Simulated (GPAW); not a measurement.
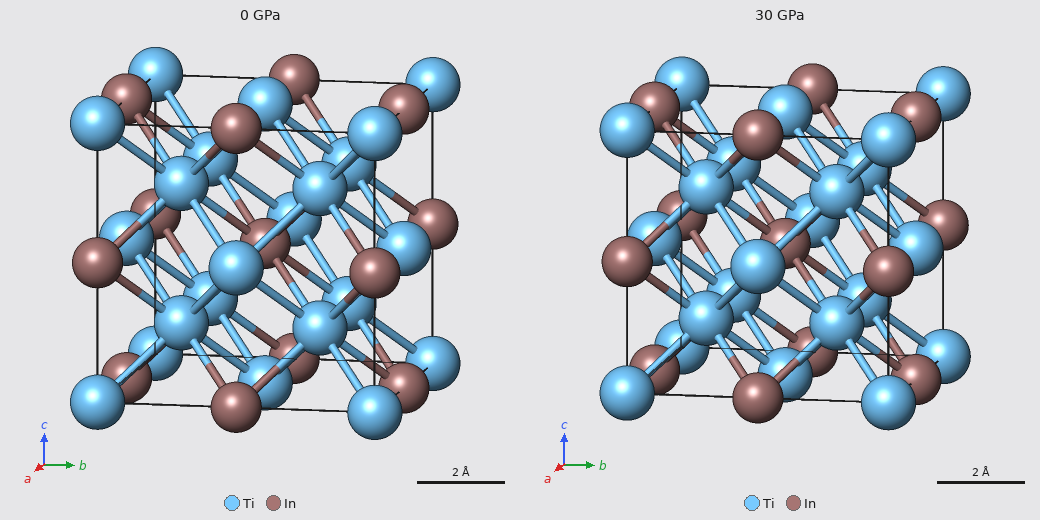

Ti₃In, D0₃ (BiF₃ or Fe₃Al type), space group Fm-3m (No. 225), relaxed (cell and atoms) under a series of hydrostatic pressures; the conventional cell is drawn at the lowest and the highest, to one scale (sticks follow a distance rule). The start was a structure listed in the Materials Project. It needn't be the stable form of this composition.

Alike in all runs: GPAW 26.7.0; functional PBEsol; potentials PAW data sets generated in the run's folder for this functional; cutoff 600 eV; k mesh 6 × 6 × 6 on the run's cell of 4 atoms; occupations fermi-dirac, width 0.05 eV; no spin polarisation; no spin-orbit coupling.

```tsv
pressure (GPa)	volume (Å³/atom)	a (Å)
0.0	17.328	6.521
2.0	17.049	6.486
4.9	?	?
10.0	16.106	6.364
20.1	15.202	6.242
30.0	14.504	6.145
```

> What equation of state do the given rows imply, and what volume does it predict for the missing row?

The fit gives V0 = 17.32 Å³/atom, B0 = 119 GPa and B0′ = 3.9, which puts the volume at 4.9 GPa at 16.67 Å³/atom. The run gave volume 16.672 Å³/atom; a 6.437 Å.

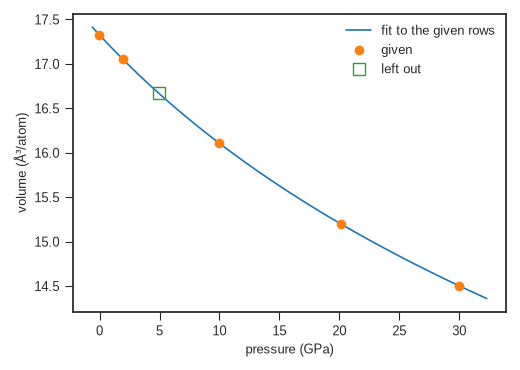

Volume against pressure, with the fit. The structure was kept in its own symmetry, so a change to another phase within this range wouldn't be seen.

Caveat: later steps reuse the first step's grids.

Run times: 6 timed runs behind this (PBEsol cell relaxation; inputs of 4 atoms) took 2.2 to 2.9 min of wall time each (median 2.4 min), on one thread of Arm Neoverse V2. The hosts were shared with other jobs, which can slow a run.
